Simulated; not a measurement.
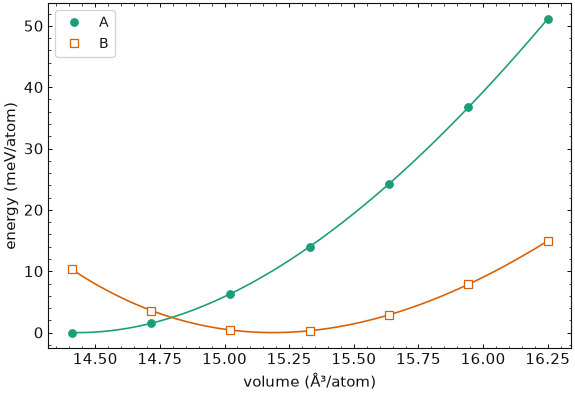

The figure compares two calculations of the energy against volume, each curve from its own zero. The first is for Zn, space group P6_3/mmc (No. 194).

The cell holds 2 atoms.

Computed with an electronic-structure code: plane-wave DFT, no spin polarisation; energies at scaled volumes of the given cell, shape and fractions fixed, counted from the fit's minimum, third-order Birch-Murnaghan fit. Level: PBE.

- k mesh: 11×11×6
- occupations: Fermi–Dirac
- smearing width: 0.05 eV
- potentials: built-in PAW
- wave cutoff: 420 eV
- density cutoff: 1680 eV

In the second, the level changes from PBE to r2SCAN. The second calculation uses wave cutoff 500.0 eV.

Q: Which of A and B is the second calculation, and what did the change do?

A: A. The equilibrium volume falls from 15.19 to 14.43 Å³/atom (−5.0 %) and the bulk modulus rises from 74.2 to 91.2 GPa (+23 %).

For PBE, limits of the calculation: the atomic fractions, and in a volume scan the shape, are frozen while scaling, which makes layered, chain and framework solids too stiff.

For r2SCAN, limits of the calculation: the fit and the printed pressures may not fully agree, or the minimum may lie near the end of the range; the atomic fractions, and in a volume scan the shape, are frozen while scaling, which makes layered, chain and framework solids too stiff.

V0 and the bulk modulus come from third-order Birch–Murnaghan fits.

Wall time of the runs with 2 atoms in the input: PBE single point (7 runs), 0.81 to 0.9 s each on 2 threads; r2SCAN single point (7 runs), 3.1 to 5 s each on one thread; PBE equation of state, 5.9 s on 2 threads; r2SCAN equation of state, 26 s on one thread. They ran on AMD EPYC 7R43 (Zen 3) or Intel Xeon at 2.3 GHz. This isn't a like-for-like benchmark. The hosts were shared, so the times are rough. The program was a development build.
